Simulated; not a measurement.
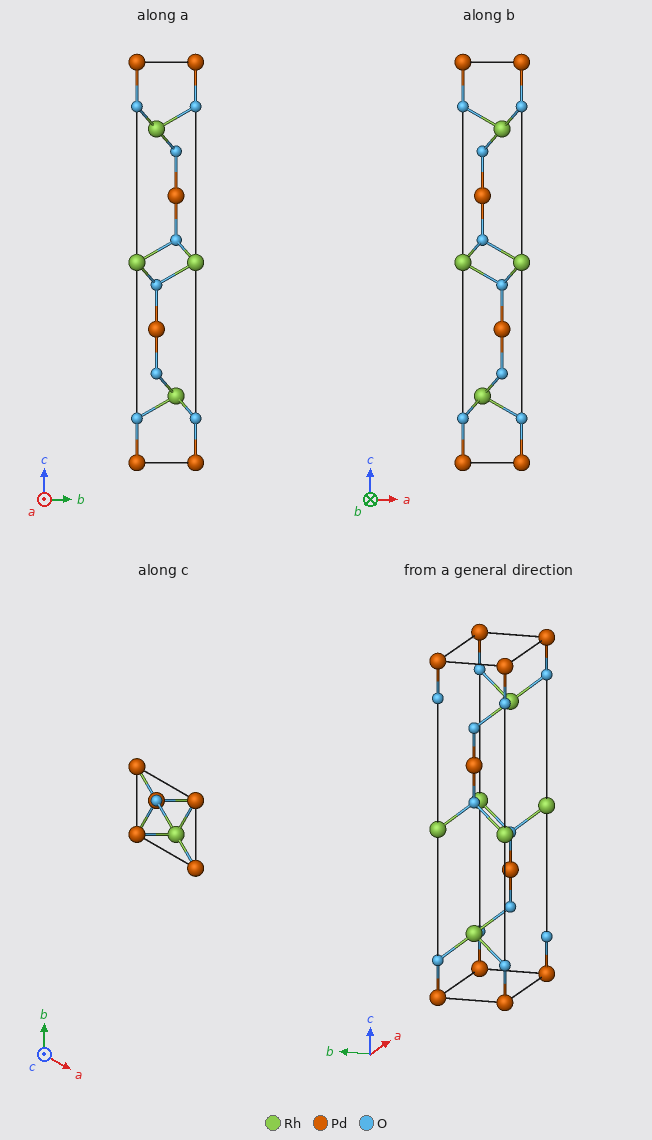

A ball-and-stick rendering, viewed along the a axis, along the b axis, along the c axis and from a general direction. The conventional unit cell is drawn as a box.

Cell dimensions are a = 3.070 Å, b = 3.070 Å, c = 18.155 Å, α = 90.00°, β = 90.00°, γ = 120.00°.

Bonds shown: O–Pd up to 2.53 Å, O–Rh up to 2.57 Å (cut-off distances).

**What is the formula unit?**

PdRhO₂. The cell holds 3 Pd, 3 Rh, 6 O, counting shared atoms by their share.

**Which Bravais lattice does it have?**

Rhombohedral (trigonal R) lattice; the crystal system is trigonal.

**Which atoms are bonded to O?**

Three Rh and one Pd in a distorted tetrahedral arrangement (about 2.0 Å to Rh, 2.0 Å to Pd).

Provenance: a structure as deposited in the Crystallography Open Database, with elements exchanged, so it need not be a known form of the compound. The final geometry of a relaxation with DFT PBE, scalar-relativistic, plane waves, PAW is shown.

Time and hardware: the PBE cell relaxation behind this (4 atoms in its input) needed 2.7 min of wall time on one thread of Arm Neoverse V1, with a peak memory of 0.86 GiB. The host was shared with other jobs. The program was a development build.
